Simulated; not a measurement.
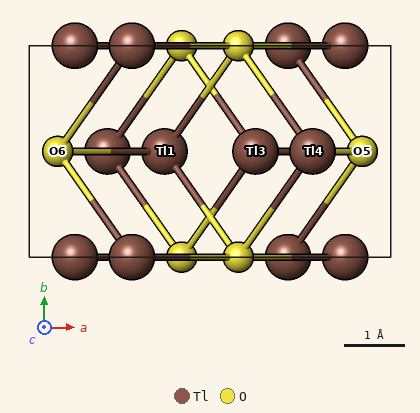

Fig. 1: The structure as given in the input (ball-and-stick view of the cell 2 times as large as that of the calculation, set on its symmetry axes, along the c axis; atoms are numbered from 1 in the order of the input).

## Tl2O: geometry relaxation (part 1 of 2)

The run: geometry relaxation of Tl2O (C2/m, 6 atoms in the cell). Method and program: DFT PBE, scalar-relativistic, plane waves, PAW, no spin polarisation.

The structure derives from a Materials Project entry. It belongs to a series of runs on one base structure; here: structure listed in a database for this formula (C2/m, No. 12). Figures and captions count atoms from 1; the log counts them from 0 in places.

## Input
```yaml
crystal:
  lattice:
    - [3.0660860718, -1.7732463181, 0.0]
    - [3.0660860718, 1.7732463181, 0.0]
    - [-2.0510648873, 0.0, 13.1407245881]
  atoms:
    - { symbol: Tl, position: [0.87410627, 0.87410627, 0.63594744] }
    - { symbol: Tl, position: [0.71614919, 0.71614919, 0.13427323] }
    - { symbol: Tl, position: [0.12589373, 0.12589373, 0.36405256] }
    - { symbol: Tl, position: [0.28385081, 0.28385081, 0.86572677] }
    - { symbol: O, position: [0.4215499, 0.4215499, 0.24931673] }
    - { symbol: O, position: [0.5784501, 0.5784501, 0.75068327] }
basis:
  ecutwfc: 420
kpoints:
  mp_grid: { grid: [10, 10, 2] }
hamiltonian:
  xc: pbe
scf:
  occupations: { method: gaussian, width: 0.02 }
output:
  forces: true
  stress: true
  eigenvalues: true
relax:
  adjacent_minimum: "off"
  f_tol: 0.01
  max_steps: 80
  cell: { stress_tol: 0.05 }
```

Command:
```bash
dft run input.yaml --threads 1 --pin off --max-ram 2560MiB --backend cpu --events-out ev --progress --plain --runs-dir out
```

## The program's output
```
Engine: dft, x86_64-unknown-linux-gnu
Pseudopotentials: kind: paw
Pseudopotential: Tl, paw, valence charge 13, recommended cutoff 420 eV (normal), Tl.paw
Pseudopotential: O, paw, valence charge 6, recommended cutoff 420 eV (normal), O.paw
Functional definition: PBE
  parameter kappa = 0.804
  parameter beta = 0.06672455060314922
  exchange = pbe_x(kappa = kappa, mu = beta*pi^2/3)
  correlation = pbe_c(beta = beta)
Crystal: 6 atoms, lattice volume = 142.890 Å³
Basis set: ecut = 420 eV, 2755 PW (Γ), exchange–correlation on 48×48×180 points (8 copies of the dense FFT grid, shifted against one another)
Bands: 39, of which v1, the nominal top of the filled ones, is band 32 counted from 1 (31 counted from 0)
Symmetry: 4 space group operations
Space group: C2/m (ITA 12), of the structure as read, at distance tolerance 5.2e-5 Å
k-points: 62 of 200
Non-local potential: Tl, projectors of the file, l = 0: 2, l = 1: 2, l = 2: 2, l = 3: 1
Non-local potential: O, projectors of the file, l = 0: 2, l = 1: 2, l = 2: 1
PAW form: soft (Blöchl's): semilocal exchange-correlation on the pseudo side does not see the compensation charge
PAW one-centre angular grid: Tl, 590 points (default); XC on 64 Gauss nodes
PAW one-centre angular grid: O, 110 points (default); XC on 64 Gauss nodes
Initial density: superposition of atomic densities (neutral atoms: chi_scale 0, normalization atom), corrected by the library's trained network
Initial wavefunctions: pseudopotential atomic-orbital guess
Functional: x = pbe(κ = 0.804, μ = 0.2195149727645171), c = pbe(β = 0.06672455060314922)
SCF iter   1: F=—  HF=-46909.879721 eV  |F-HF|=—  |Δ(HF+E_count)|=         —  Δρ=2.03e-3  dr2=5.38e-3  ethr=1.77e-3  ⟨swp⟩=6.1  Hψ=8983  notcnv=0
preconditioner: auto → Resta (q_TF=auto, 2.386 Å⁻¹)  ε∞=4.9  [insulator: Δε(μ)=0.642 eV  Ē_g=12.537 eV  σ=0.020 eV  W_gap=1.00  n_scr=38 (ndim 8)  ℏωp=24.9 eV  f_vac=0.022  D(μ)=0.00/eV (n_scr^D=0)  ε∞_Penn≈4.9]
SCF iter   2: F=—  HF=-46909.883143 eV  |F-HF|=—  |Δ(HF+E_count)|=   3.42e-3  Δρ=1.47e-3  dr2=1.86e-3  ethr=8.40e-6  ⟨swp⟩=2.0  Hψ=5186  notcnv=0  defer=142
SCF iter   3: F=—  HF=-46909.883242 eV  |F-HF|=—  |Δ(HF+E_count)|=   9.91e-5  Δρ=6.17e-4  dr2=5.35e-4  ethr=2.91e-6  ⟨swp⟩=2.0  Hψ=4467  notcnv=0  defer=142
SCF iter   4: F=—  HF=-46909.883476 eV  |F-HF|=—  |Δ(HF+E_count)|=   2.34e-4  Δρ=2.86e-4  dr2=1.37e-4  ethr=8.36e-7  ⟨swp⟩=2.0  Hψ=2744  notcnv=0  defer=142
SCF iter   5: F=—  HF=-46909.883560 eV  |F-HF|=—  |Δ(HF+E_count)|=   8.40e-5  Δρ=7.11e-5  dr2=1.18e-5  ethr=2.14e-7  ⟨swp⟩=2.0  Hψ=2870  notcnv=0  defer=142
SCF iter   6: F=—  HF=-46909.883610 eV  |F-HF|=—  |Δ(HF+E_count)|=   4.98e-5  Δρ=2.06e-5  dr2=6.62e-7  ethr=1.85e-8  ⟨swp⟩=3.0  Hψ=4132  notcnv=0  defer=142
SCF iter   7: F=-46909.883610 eV  HF=-46909.883610 eV  |F-HF|=3.89e-8  |Δ(HF+E_count)|=   3.08e-7  Δρ=5.34e-6  dr2=5.01e-8  ethr=1.56e-10  ⟨swp⟩=7.0  Hψ=11225  notcnv=0
SCF 1 converged in 7 iterations: F = -46909.883610 eV  dr2 = 5.01e-8
  greatest PAW one-centre occupation: 0.966 electrons in one spin orbital (limit 2), on the Tl atom at site 2 (counted from 0), in its partial waves of l = 2
relax step   1: F+E_penalty+E_count = -46909.88361048 eV  Δ(F+E_penalty+E_count) = +0.000e0 eV  max|allowed force component| = 1.925e-1 eV/Å  Δτ_max = 0.0000 Å  P = +2.005 GPa  Ω = 142.890 Å³  (7 SCF iters, dr2 threshold 1.00e-7 eV, accepted)
Crystal: 6 atoms, lattice volume = 153.617 Å³
Basis set: ecut = 420 eV, 2949 PW (Γ), exchange–correlation on 48×48×180 points (8 copies of the dense FFT grid, shifted against one another)
Initial density: handed on by an earlier stage of this run
Initial wavefunctions: those handed on with the density
iter 1 solved again at ethr=3.08e-4 eV; its pass at ethr=3.10e-3 eV (dr2=1.97e-1 eV) is discarded
SCF iter   1: F=—  HF=-46909.928126 eV  |F-HF|=—  |Δ(HF+E_count)|=         —  Δρ=5.61e-3  dr2=2.00e-1  ethr=3.08e-4  ⟨swp⟩=1.6  Hψ=11915  notcnv=0
preconditioner: auto → Resta (q_TF=auto, 2.358 Å⁻¹)  ε∞=4.8  [insulator: Δε(μ)=0.717 eV  Ē_g=12.292 eV  σ=0.020 eV  W_gap=1.00  n_scr=46 (ndim 8)  ℏωp=24.0 eV  f_vac=0.025  D(μ)=0.00/eV (n_scr^D=0)  ε∞_Penn≈4.8]
SCF iter   2: F=—  HF=-46909.899042 eV  |F-HF|=—  |Δ(HF+E_count)|=   2.91e-2  Δρ=5.43e-3  dr2=3.74e-2  ethr=3.08e-4  ⟨swp⟩=2.1  Hψ=3154  notcnv=0
SCF iter   3: F=—  HF=-46909.892948 eV  |F-HF|=—  |Δ(HF+E_count)|=   6.09e-3  Δρ=1.69e-3  dr2=1.47e-2  ethr=5.85e-5  ⟨swp⟩=2.0  Hψ=4955  notcnv=0  defer=51
SCF iter   4: F=—  HF=-46909.890548 eV  |F-HF|=—  |Δ(HF+E_count)|=   2.40e-3  Δρ=6.04e-4  dr2=1.41e-3  ethr=2.30e-5  ⟨swp⟩=1.9  Hψ=2931  notcnv=0  defer=58
SCF iter   5: F=—  HF=-46909.890385 eV  |F-HF|=—  |Δ(HF+E_count)|=   1.63e-4  Δρ=1.63e-4  dr2=7.23e-5  ethr=2.20e-6  ⟨swp⟩=2.3  Hψ=3393  notcnv=0  defer=58
SCF iter   6: F=—  HF=-46909.890436 eV  |F-HF|=—  |Δ(HF+E_count)|=   5.12e-5  Δρ=4.06e-5  dr2=3.25e-6  ethr=1.13e-7  ⟨swp⟩=2.4  Hψ=3513  notcnv=0  defer=58
SCF iter   7: F=-46909.890439 eV  HF=-46909.890438 eV  |F-HF|=4.30e-7  |Δ(HF+E_count)|=   2.53e-6  Δρ=1.19e-5  dr2=2.40e-7  ethr=9.37e-10  ⟨swp⟩=6.9  Hψ=10933  notcnv=0
SCF 2 converged in 7 iterations: F = -46909.890439 eV  dr2 = 2.40e-7
relax step   2: F+E_penalty+E_count = -46909.89043884 eV  Δ(F+E_penalty+E_count) = -6.828e-3 eV  max|allowed force component| = 2.420e-1 eV/Å  Δτ_max = 0.0252 Å  P = -1.304 GPa  Ω = 153.617 Å³  energy of the carried Pulay correction = -1.281e-2 eV  (7 SCF iters, dr2 threshold 6.00e-7 eV, accepted)
Crystal: 6 atoms, lattice volume = 153.891 Å³
Basis set: ecut = 420 eV, 2961 PW (Γ), exchange–correlation on 48×48×180 points (8 copies of the dense FFT grid, shifted against one another)
iter 1 solved again at ethr=6.27e-5 eV; its pass at ethr=3.10e-3 eV (dr2=4.01e-2 eV) is discarded
SCF iter   1: F=—  HF=-46909.907329 eV  |F-HF|=—  |Δ(HF+E_count)|=         —  Δρ=4.28e-3  dr2=4.27e-2  ethr=6.27e-5  ⟨swp⟩=2.2  Hψ=11426  notcnv=0
preconditioner: auto → Resta (q_TF=auto, 2.357 Å⁻¹)  ε∞=4.8  [insulator: Δε(μ)=0.611 eV  Ē_g=12.354 eV  σ=0.020 eV  W_gap=1.00  n_scr=44 (ndim 8)  ℏωp=23.9 eV  f_vac=0.035  D(μ)=0.00/eV (n_scr^D=0)  ε∞_Penn≈4.8]
SCF iter   2: F=—  HF=-46909.900337 eV  |F-HF|=—  |Δ(HF+E_count)|=   6.99e-3  Δρ=2.38e-3  dr2=8.61e-3  ethr=6.27e-5  ⟨swp⟩=3.0  Hψ=4791  notcnv=0
SCF iter   3: F=—  HF=-46909.898921 eV  |F-HF|=—  |Δ(HF+E_count)|=   1.42e-3  Δρ=1.29e-3  dr2=2.78e-3  ethr=1.35e-5  ⟨swp⟩=2.0  Hψ=4458  notcnv=0
SCF iter   4: F=—  HF=-46909.898465 eV  |F-HF|=—  |Δ(HF+E_count)|=   4.56e-4  Δρ=4.42e-4  dr2=3.66e-4  ethr=4.34e-6  ⟨swp⟩=1.9  Hψ=2593  notcnv=0
SCF iter   5: F=—  HF=-46909.898424 eV  |F-HF|=—  |Δ(HF+E_count)|=   4.13e-5  Δρ=7.25e-5  dr2=1.54e-5  ethr=5.72e-7  ⟨swp⟩=2.3  Hψ=4346  notcnv=0
SCF iter   6: F=—  HF=-46909.898428 eV  |F-HF|=—  |Δ(HF+E_count)|=   3.68e-6  Δρ=1.47e-5  dr2=8.17e-7  ethr=2.41e-8  ⟨swp⟩=2.0  Hψ=3043  notcnv=0
SCF iter   7: F=-46909.898428 eV  HF=-46909.898428 eV  |F-HF|=2.60e-9  |Δ(HF+E_count)|=   3.21e-7  Δρ=3.68e-6  dr2=6.02e-8  ethr=9.37e-10  ⟨swp⟩=5.2  Hψ=9007  notcnv=0
SCF 3 converged in 7 iterations: F = -46909.898428 eV  dr2 = 6.02e-8
relax step   3: F+E_penalty+E_count = -46909.89842807 eV  Δ(F+E_penalty+E_count) = -7.989e-3 eV  max|allowed force component| = 1.553e-1 eV/Å  Δτ_max = 0.0550 Å  P = +0.032 GPa  Ω = 153.891 Å³  energy of the carried Pulay correction = -1.313e-2 eV  (7 SCF iters, dr2 threshold 6.00e-7 eV, accepted)
Crystal: 6 atoms, lattice volume = 150.186 Å³
Basis set: ecut = 420 eV, 2877 PW (Γ), exchange–correlation on 48×48×180 points (8 copies of the dense FFT grid, shifted against one another)
iter 1 solved again at ethr=1.12e-4 eV; its pass at ethr=3.10e-3 eV (dr2=7.15e-2 eV) is discarded
SCF iter   1: F=—  HF=-46909.929520 eV  |F-HF|=—  |Δ(HF+E_count)|=         —  Δρ=4.34e-3  dr2=7.35e-2  ethr=1.12e-4  ⟨swp⟩=1.7  Hψ=11316  notcnv=0
preconditioner: auto → Resta (q_TF=auto, 2.367 Å⁻¹)  ε∞=4.9  [insulator: Δε(μ)=0.539 eV  Ē_g=12.319 eV  σ=0.020 eV  W_gap=1.00  n_scr=38 (ndim 8)  ℏωp=24.2 eV  f_vac=0.025  D(μ)=0.00/eV (n_scr^D=0)  ε∞_Penn≈4.9]
SCF iter   2: F=—  HF=-46909.918802 eV  |F-HF|=—  |Δ(HF+E_count)|=   1.07e-2  Δρ=3.11e-3  dr2=1.30e-2  ethr=1.12e-4  ⟨swp⟩=2.2  Hψ=3465  notcnv=0
SCF iter   3: F=—  HF=-46909.916545 eV  |F-HF|=—  |Δ(HF+E_count)|=   2.26e-3  Δρ=9.60e-4  dr2=3.28e-3  ethr=2.03e-5  ⟨swp⟩=2.0  Hψ=4216  notcnv=0
SCF iter   4: F=—  HF=-46909.916093 eV  |F-HF|=—  |Δ(HF+E_count)|=   4.52e-4  Δρ=4.42e-4  dr2=8.03e-4  ethr=5.13e-6  ⟨swp⟩=1.5  Hψ=2468  notcnv=0
SCF iter   5: F=—  HF=-46909.915934 eV  |F-HF|=—  |Δ(HF+E_count)|=   1.58e-4  Δρ=1.12e-4  dr2=6.52e-5  ethr=1.26e-6  ⟨swp⟩=1.9  Hψ=2543  notcnv=0
SCF iter   6: F=—  HF=-46909.915966 eV  |F-HF|=—  |Δ(HF+E_count)|=   3.15e-5  Δρ=2.06e-5  dr2=1.25e-6  ethr=1.02e-7  ⟨swp⟩=2.5  Hψ=3676  notcnv=0
SCF iter   7: F=-46909.915966 eV  HF=-46909.915966 eV  |F-HF|=8.26e-8  |Δ(HF+E_count)|=   2.94e-7  Δρ=5.34e-6  dr2=5.73e-8  ethr=9.37e-10  ⟨swp⟩=5.5  Hψ=10212  notcnv=0
SCF 4 converged in 7 iterations: F = -46909.915966 eV  dr2 = 5.73e-8
relax step   4: F+E_penalty+E_count = -46909.91596600 eV  Δ(F+E_penalty+E_count) = -1.754e-2 eV  max|allowed force component| = 9.897e-3 eV/Å  Δτ_max = 0.0400 Å  P = +0.011 GPa  Ω = 150.186 Å³  energy of the carried Pulay correction = -8.816e-3 eV  (7 SCF iters, dr2 threshold 6.00e-7 eV, accepted)
Crystal: 6 atoms, lattice volume = 150.155 Å³
iter 1 solved again at ethr=1.75e-7 eV; its pass at ethr=3.10e-3 eV (dr2=1.12e-4 eV) is discarded
SCF iter   1: F=—  HF=-46909.916114 eV  |F-HF|=—  |Δ(HF+E_count)|=         —  Δρ=2.55e-4  dr2=9.47e-5  ethr=1.75e-7  ⟨swp⟩=2.2  Hψ=11072  notcnv=0
preconditioner: auto → Resta (q_TF=auto, 2.367 Å⁻¹)  ε∞=4.9  [insulator: Δε(μ)=0.608 eV  Ē_g=12.354 eV  σ=0.020 eV  W_gap=1.00  n_scr=38 (ndim 8)  ℏωp=24.2 eV  f_vac=0.025  D(μ)=0.00/eV (n_scr^D=0)  ε∞_Penn≈4.9]
SCF iter   2: F=—  HF=-46909.916127 eV  |F-HF|=—  |Δ(HF+E_count)|=   1.25e-5  Δρ=1.21e-4  dr2=1.68e-5  ethr=1.48e-7  ⟨swp⟩=3.0  Hψ=4344  notcnv=0
SCF iter   3: F=—  HF=-46909.916127 eV  |F-HF|=—  |Δ(HF+E_count)|=   4.48e-7  Δρ=9.11e-5  dr2=1.32e-5  ethr=2.62e-8  ⟨swp⟩=2.0  Hψ=4402  notcnv=0
SCF iter   4: F=—  HF=-46909.916125 eV  |F-HF|=—  |Δ(HF+E_count)|=   1.89e-6  Δρ=1.87e-5  dr2=4.95e-7  ethr=2.07e-8  ⟨swp⟩=2.0  Hψ=2785  notcnv=0
SCF iter   5: F=—  HF=-46909.916125 eV  |F-HF|=—  |Δ(HF+E_count)|=   9.31e-8  Δρ=3.84e-6  dr2=3.31e-8  ethr=7.73e-10  ⟨swp⟩=2.1  Hψ=3140  notcnv=0
SCF iter   6: F=-46909.916125 eV  HF=-46909.916125 eV  |F-HF|=5.09e-10  |Δ(HF+E_count)|=   1.43e-8  Δρ=1.16e-6  dr2=4.05e-9  ethr=3.62e-11  ⟨swp⟩=4.2  Hψ=7420  notcnv=0
SCF 5 converged in 6 iterations: F = -46909.916125 eV  dr2 = 4.05e-9
relax step   5: F+E_penalty+E_count = -46909.91612528 eV  Δ(F+E_penalty+E_count) = -1.593e-4 eV  max|allowed force component| = 1.691e-3 eV/Å  Δτ_max = 0.0027 Å  P = -0.000 GPa  Ω = 150.155 Å³  energy of the carried Pulay correction = -8.780e-3 eV  (6 SCF iters, dr2 threshold 2.32e-8 eV, accepted)
Basis set: ecut = 420 eV, 2877 PW (Γ), exchange–correlation on 50×50×180 points (8 copies of the dense FFT grid, shifted against one another)
Initial wavefunctions: pseudopotential atomic-orbital guess (no wavefunctions were taken with the density)
iter 1 solved again at ethr=1.64e-7 eV; its pass at ethr=3.10e-3 eV (dr2=1.05e-4 eV) is discarded
SCF iter   1: F=—  HF=-46909.927201 eV  |F-HF|=—  |Δ(HF+E_count)|=         —  Δρ=2.86e-4  dr2=2.10e-5  ethr=1.64e-7  ⟨swp⟩=3.0  Hψ=15939  notcnv=0
preconditioner: auto → Resta (q_TF=auto, 2.367 Å⁻¹)  ε∞=4.9  [insulator: Δε(μ)=0.610 eV  Ē_g=12.355 eV  σ=0.020 eV  W_gap=1.00  n_scr=38 (ndim 8)  ℏωp=24.2 eV  f_vac=0.025  D(μ)=0.00/eV (n_scr^D=0)  ε∞_Penn≈4.9]
SCF iter   2: F=—  HF=-46909.927402 eV  |F-HF|=—  |Δ(HF+E_count)|=   2.01e-4  Δρ=1.47e-4  dr2=1.49e-5  ethr=3.28e-8  ⟨swp⟩=2.0  Hψ=4402  notcnv=0
SCF iter   3: F=—  HF=-46909.927448 eV  |F-HF|=—  |Δ(HF+E_count)|=   4.59e-5  Δρ=8.52e-5  dr2=2.01e-6  ethr=2.32e-8  ⟨swp⟩=2.0  Hψ=2852  notcnv=0
SCF iter   4: F=—  HF=-46909.927464 eV  |F-HF|=—  |Δ(HF+E_count)|=   1.66e-5  Δρ=2.62e-5  dr2=1.92e-7  ethr=3.14e-9  ⟨swp⟩=2.0  Hψ=4402  notcnv=0
SCF iter   5: F=—  HF=-46909.927466 eV  |F-HF|=—  |Δ(HF+E_count)|=   1.75e-6  Δρ=4.16e-6  dr2=5.30e-9  ethr=3.00e-10  ⟨swp⟩=2.0  Hψ=4402  notcnv=0
SCF iter   6: F=-46909.927466 eV  HF=-46909.927466 eV  |F-HF|=1.75e-10  |Δ(HF+E_count)|=   3.73e-8  Δρ=3.05e-7  dr2=5.11e-11  ethr=1.00e-12  ⟨swp⟩=3.0  Hψ=9685  notcnv=0
SCF 6 converged in 6 iterations: F = -46909.927466 eV  dr2 = 5.11e-11
relax step   6: F+E_penalty+E_count = -46909.92746605 eV  Δ(F+E_penalty+E_count) = -1.134e-2 eV  max|allowed force component| = 1.691e-3 eV/Å  Δτ_max = 0.0000 Å  P = +0.112 GPa  Ω = 150.155 Å³  stress off target by 1.17e-1 GPa  SCF on the basis re-selected at this cell (its energy is not comparable with the rows above)  (6 SCF iters)
basis re-selected at this cell: Δ(F+E_penalty+E_count) = -1.134e-2 eV, ΔP = +0.113 GPa vs the last step (what re-selecting the basis moved, of the pressure what is left beyond the Pulay correction that the steps carried, after the strain that the cell walked since its last selection, with what the two solves' SCF thresholds leave and, on support functions, any second-order correction that the steps lacked; it is no measure of the basis error at this ecutwfc). The dense FFT grid was sized anew with the basis: this SCF ran on 25×25×90 points, the steps before it on 24×24×90, so part of this shift can come from that change (see relax.cell in the input reference). This SCF's stress stands 1.17e-1 GPa from its target on what of the cell is left free (relax.cell.stress_tol is 5.00e-2 GPa) and its largest allowed force component is 1.69e-3 eV/Å (relax.f_tol is 1.00e-2 eV/Å): not within both, so this SCF does not close the relaxation
Crystal: 6 atoms, lattice volume = 151.116 Å³
Basis set: ecut = 420 eV, 2897 PW (Γ), exchange–correlation on 50×50×180 points (8 copies of the dense FFT grid, shifted against one another)
iter 1 solved again at ethr=4.27e-6 eV; its pass at ethr=3.10e-3 eV (dr2=2.74e-3 eV) is discarded
SCF iter   1: F=—  HF=-46909.927222 eV  |F-HF|=—  |Δ(HF+E_count)|=         —  Δρ=8.39e-4  dr2=3.04e-3  ethr=4.27e-6  ⟨swp⟩=2.1  Hψ=11338  notcnv=0
preconditioner: auto → Resta (q_TF=auto, 2.364 Å⁻¹)  ε∞=4.8  [insulator: Δε(μ)=0.635 eV  Ē_g=12.349 eV  σ=0.020 eV  W_gap=1.00  n_scr=40 (ndim 8)  ℏωp=24.2 eV  f_vac=0.026  D(μ)=0.00/eV (n_scr^D=0)  ε∞_Penn≈4.8]
SCF iter   2: F=—  HF=-46909.926809 eV  |F-HF|=—  |Δ(HF+E_count)|=   4.13e-4  Δρ=6.68e-4  dr2=5.85e-4  ethr=4.27e-6  ⟨swp⟩=3.0  Hψ=4590  notcnv=0
SCF iter   3: F=—  HF=-46909.926706 eV  |F-HF|=—  |Δ(HF+E_count)|=   1.03e-4  Δρ=1.82e-4  dr2=1.61e-4  ethr=9.14e-7  ⟨swp⟩=2.0  Hψ=4402  notcnv=0
SCF iter   4: F=—  HF=-46909.926682 eV  |F-HF|=—  |Δ(HF+E_count)|=   2.34e-5  Δρ=7.96e-5  dr2=3.84e-5  ethr=2.51e-7  ⟨swp⟩=1.5  Hψ=2470  notcnv=0
SCF iter   5: F=—  HF=-46909.926683 eV  |F-HF|=—  |Δ(HF+E_count)|=   1.10e-7  Δρ=1.96e-5  dr2=2.18e-6  ethr=6.01e-8  ⟨swp⟩=1.9  Hψ=2719  notcnv=0
SCF iter   6: F=—  HF=-46909.926683 eV  |F-HF|=—  |Δ(HF+E_count)|=   1.94e-7  Δρ=4.33e-6  dr2=6.68e-8  ethr=3.41e-9  ⟨swp⟩=3.0  Hψ=4279  notcnv=0
SCF iter   7: F=-46909.926683 eV  HF=-46909.926683 eV  |F-HF|=3.20e-9  |Δ(HF+E_count)|=   2.56e-8  Δρ=1.19e-6  dr2=4.11e-9  ethr=5.39e-11  ⟨swp⟩=4.4  Hψ=7989  notcnv=0
SCF 7 converged in 7 iterations: F = -46909.926683 eV  dr2 = 4.11e-9
relax step   7: F+E_penalty+E_count = -46909.92668281 eV  Δ(F+E_penalty+E_count) = +7.832e-4 eV  max|allowed force component| = 4.472e-3 eV/Å  Δτ_max = 0.0072 Å  P = +0.018 GPa  Ω = 151.116 Å³  energy of the carried Pulay correction = -1.195e-3 eV  (7 SCF iters, dr2 threshold 3.45e-8 eV, accepted)
Crystal: 6 atoms, lattice volume = 151.405 Å³
Basis set: ecut = 420 eV, 2913 PW (Γ), exchange–correlation on 50×50×180 points (8 copies of the dense FFT grid, shifted against one another)
iter 1 solved again at ethr=5.55e-7 eV; its pass at ethr=3.10e-3 eV (dr2=3.55e-4 eV) is discarded
```

Cost: the PBE cell relaxation behind this (6 atoms in its input) needed 47 s on one thread of AMD EPYC 9R45 (Zen 5), with a peak memory of 0.62 GiB. The host was shared with other jobs. The program was a development build.
